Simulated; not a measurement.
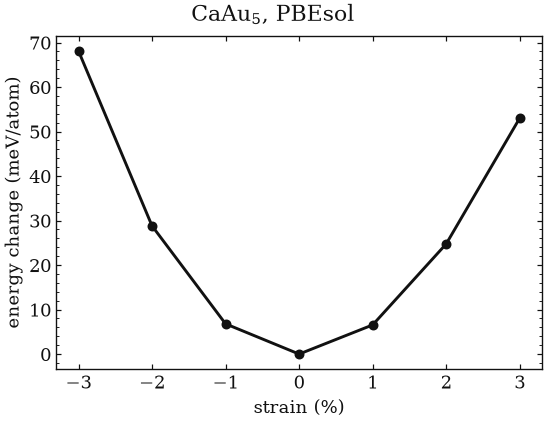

Plotted: energy change against strain for CaAu₅, space group F-43m (No. 216).

Structure:
```xyz
6
Lattice="0.0000 3.8601 3.8601 3.8601 0.0000 3.8601 3.8601 3.8601 0.0000" Properties=species:S:1:pos:R:3 pbc="T T T"
Ca    0.0000    0.0000    0.0000
Au    5.7901    5.7901    5.7901
Au    4.8228    2.8974    4.8228
Au    4.8228    4.8228    2.8974
Au    2.8974    2.8974    2.8974
Au    2.8974    4.8228    4.8228
```

Computed with an electronic-structure code: energy, stress and cell of a relaxed crystal along a series of strains, atoms and what the cell freedom names relaxed within the symmetry; stress is positive in compression; plane waves with PAW datasets, Γ-centred k mesh; energies extrapolated to zero smearing. Level: PBEsol, no spin polarisation.

```json
{"setting": "wave cutoff", "value": "420 eV"}
{"setting": "k mesh", "value": "8×8×8"}
{"setting": "occupations", "value": "Gaussian"}
{"setting": "smearing width", "value": "0.1 eV"}
{"setting": "strain kind", "value": "isotropic"}
{"setting": "cell freedom", "value": "cell held, all vectors scaled"}
```

From this curve and the settings, what does the calculation give for the stress xx at the same points?

The stress xx falls from 14.39 GPa at strain −3 % to −8.59 GPa at 3 %, and changes sign near 0 %.

```csv
strain (%),stress xx (GPa)
-3,14.39
-2,8.77
-1,3.99
0,-0.05
1,-3.44
2,-6.26
3,-8.59
```

Wall time of the runs with 6 atoms in the input: PBEsol single point, 21 s; PBEsol relaxation (6 runs), 36 to 87 s each. They ran on one thread of Arm Neoverse V1. Launch command: `dft run input.yaml --threads 1 --pin off --max-ram 2560MiB --backend cpu --events-out ev --progress --plain --runs-dir out`. This isn't a like-for-like benchmark. The hosts were shared, and the program was a development build.
